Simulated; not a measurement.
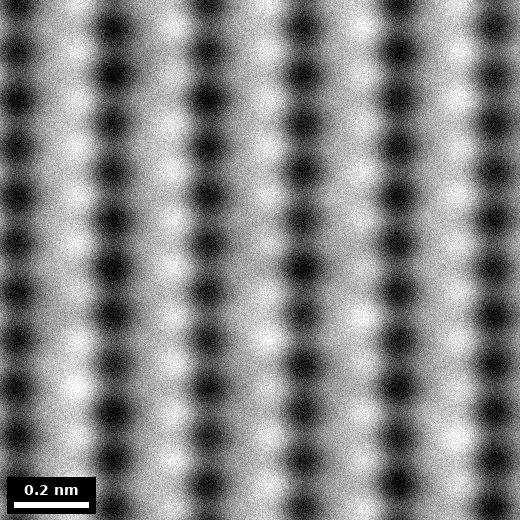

HRTEM-like image of NbN (P-6m2, No. 187) along [201]. Simulated in the weak-phase-object approximation with neutral-atom potentials: 80 kV, Cs = 10 µm, defocus −78 Å (negative is underfocus), defocus spread 15 Å, aperture 0.92 1/Å. Shot noise and the speckle of an amorphous layer were added. Model: the end point of a relaxation with DFT, PAW plane waves, pbe, spin-orbit.

### What point resolution do these settings give, and which lattice spacings pass?

About 1.1 Å (0.66 |Cs|^(1/4) λ^(3/4) with λ = 0.0418 Å). The spacings that carry visible contrast are {100} at 2.57 Å, {200} at 1.28 Å, {102} at 1.26 Å.

### Do the atom columns appear dark or bright, and why?

Dark. With positive Cs and underfocus sin χ is negative over the pass band, so the strongest columns (Nb) come out darker than the background.

Time and hardware: the run behind this (2 atoms in its input) took 45 s of wall time on 2 threads of Arm Neoverse V2. The host was shared with other jobs. The program was a development build.
